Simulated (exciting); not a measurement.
# A series of single points on NbRu

System: NbRu (Pm-3m, 2 atoms in the cell).
Method: Kohn-Sham DFT of a periodic cell, PBEsol, all-electron LAPW+lo, shipped species files, no spin polarisation (exciting sodium).

The 7 runs differ only in the geometry, by an even scaling of the cell at fixed fractional positions. The structure derives from an entry of the Crystallography Open Database.

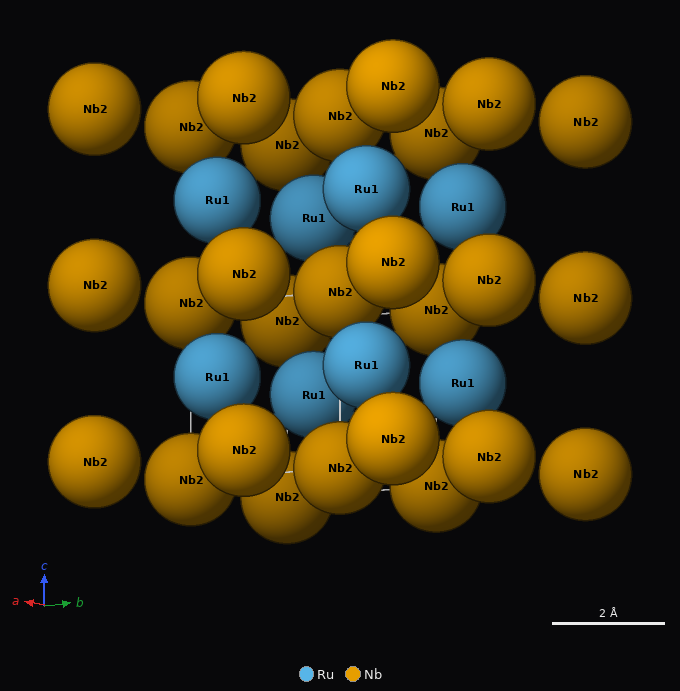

Figure 1. The structure of run 4 (spheres-only view of the cell of the calculation, repeated 2 × 2 × 2, seen at an oblique angle; atoms are numbered from 1 in the order of the input). An atom can appear more than once, as a periodic image.

## Input of run 4
```
<input>
  <title>NbRu</title>
  <structure speciespath="./" tshift="false">
    <crystal scale="1">
      <basevect>6.016887980808 0.000000000000 0.000000000000</basevect>
      <basevect>0.000000000000 6.016887980808 0.000000000000</basevect>
      <basevect>0.000000000000 0.000000000000 6.016887980808</basevect>
    </crystal>
    <species speciesfile="Ru.xml" rmt="2.3">
      <atom coord="0.500000000000 0.500000000000 0.500000000000"/>
    </species>
    <species speciesfile="Nb.xml" rmt="2.3">
      <atom coord="0.000000000000 0.000000000000 0.000000000000"/>
    </species>
  </structure>
  <groundstate do="fromscratch" ngridk="8 8 8" rgkmax="9" gmaxvr="14" lmaxapw="10" lmaxmat="10" lmaxvr="8" xctype="GGA_PBE_SOL" stype="Fermi Dirac" swidth="0.00183747" nempty="18" ValenceRelativity="iora*" epsengy="1e-05" epspot="1e-05" maxscl="60" tforce="true" outputlevel="normal"/>
  <properties>
    <chargedensityplot>
      <plot3d>
        <box grid="16 16 16">
          <origin coord="0 0 0"/>
          <point coord="1 0 0"/>
          <point coord="0 1 0"/>
          <point coord="0 0 1"/>
        </box>
      </plot3d>
    </chargedensityplot>
    <elfplot>
      <plot3d>
        <box grid="16 16 16">
          <origin coord="0 0 0"/>
          <point coord="1 0 0"/>
          <point coord="0 1 0"/>
          <point coord="0 0 1"/>
        </box>
      </plot3d>
    </elfplot>
    <exccplot>
      <plot3d>
        <box grid="16 16 16">
          <origin coord="0 0 0"/>
          <point coord="1 0 0"/>
          <point coord="0 1 0"/>
          <point coord="0 0 1"/>
        </box>
      </plot3d>
    </exccplot>
  </properties>
</input>
```

Command:
```bash
OMP_NUM_THREADS=1 exciting_smp
```

Lattice vectors (Å) and fractional positions of run 4:
```
   3.184000    0.000000    0.000000
   0.000000    3.184000    0.000000
   0.000000    0.000000    3.184000
Ru  0.500000  0.500000  0.500000
Nb  0.000000  0.000000  0.000000
```

Run 5 has the same physical settings and fractional positions; its lattice vectors (Å) are:
```
   3.205087    0.000000    0.000000
   0.000000    3.205087    0.000000
   0.000000    0.000000    3.205087
```

## Results, with one run withheld

```tsv
run	volume per atom (Å³)	free energy per atom, from the lowest run given (meV)
1	15.171	5.62
2	15.494	0.00
3	15.817	4.95
4	16.139	19.52
5	16.462	?
6	16.785	73.09
7	17.108	110.44
```

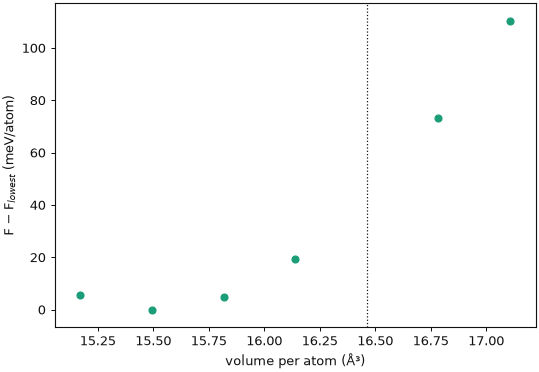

Figure 2. Free energy per atom of the runs given; the dotted line marks run 5.

Fit the runs given and predict run 5.

A cubic polynomial in V^(−2/3) (the Birch–Murnaghan form), fitted to the 6 runs given, misses them by at most 0.05 meV per atom. With x = V^(−2/3) − 0.15709 Å⁻², it reads F = 15.177 − 8005.2 x + 1.0469e+06 x² + 1.7377e+06 x³ (meV per atom). At run 5 it gives 42.51 meV per atom, and the run itself gives 42.39. The fit has its minimum at 15.497 Å³ per atom, where V d²F/dV² gives 254 GPa: the bulk modulus at this level, since symmetry fixes the shape and the positions.

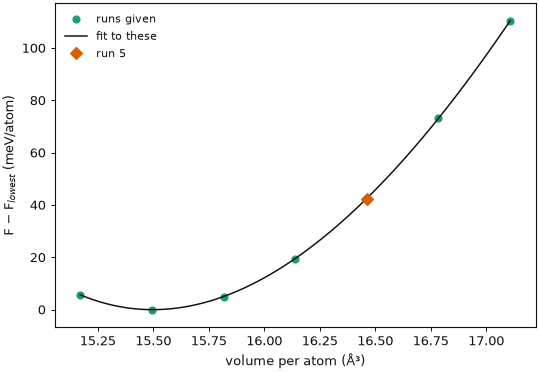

Figure 3. The fit and the withheld run.

## Some lines of the output (run 5)
```
[...]
 DOS at Fermi energy (states/Ha/cell)       :       111.60058377
 Absolute change in total energy   (target) :  0.973300E-04  ( 0.100000E-04)
 Total energy                               :     -8347.96583968
 Fermi energy                               :         0.47309246
 DOS at Fermi energy (states/Ha/cell)       :       111.60049739
 Absolute change in total energy   (target) :  0.274206E-04  ( 0.100000E-04)
 Total energy                               :     -8347.96584365
 DOS at Fermi energy (states/Ha/cell)       :       111.60051044
 Absolute change in total energy   (target) :  0.396861E-05  ( 0.100000E-04)
 Total energy                               :     -8347.96584296
 DOS at Fermi energy (states/Ha/cell)       :       111.60051053
 Absolute change in total energy   (target) :  0.684242E-06  ( 0.100000E-04)
 Total energy                               :     -8347.96584360
 DOS at Fermi energy (states/Ha/cell)       :       111.60051041
```

Wall time of the runs with 2 atoms in the input: PBEsol equation of state (6 runs), 64 to 78 s each; PBEsol single point, 94 s. They ran on one thread of Arm Neoverse V1. This isn't a like-for-like benchmark. The hosts were shared with other jobs.
